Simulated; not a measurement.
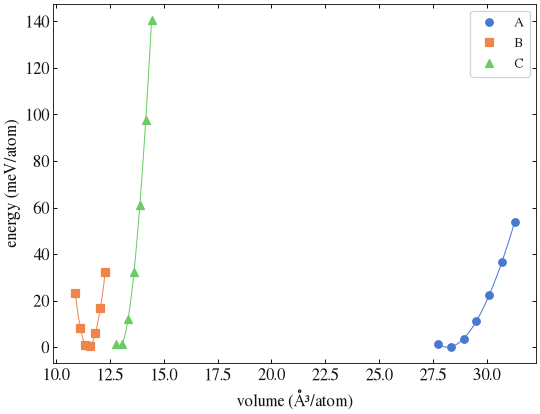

The plot gives the computed energy against volume, with one curve for each compound, for SiTe₂, Ta₂N and Ti₂O (all in space group P-3m1 (No. 164)). The labels are replaced by letters.

Calculation: all-electron LAPW DFT, no spin polarisation; energies at scaled volumes of the given cell, shape and fractions fixed, counted from the fit's minimum, third-order Birch-Murnaghan fit. Level: LDA.

| setting | value |
| --- | --- |
| occupations | Fermi–Dirac |
| smearing width | 0.05 eV |
| potentials | all electron LAPW, scalar relativistic |

**Which letter stands for which compound?**

A: SiTe2; B: Ti2O; C: Ta2N.

Caveats: the atomic fractions, and in a volume scan the shape, are frozen while scaling, which makes layered, chain and framework solids too stiff.

Run times: 3 timed runs behind this (LDA equation of state; inputs of 3 atoms) needed 40 s to 3.6 min of wall time each, on 2 threads of AMD EPYC 7R43 (Zen 3) or Arm Neoverse V1. The hosts were shared, and the program was a development build.
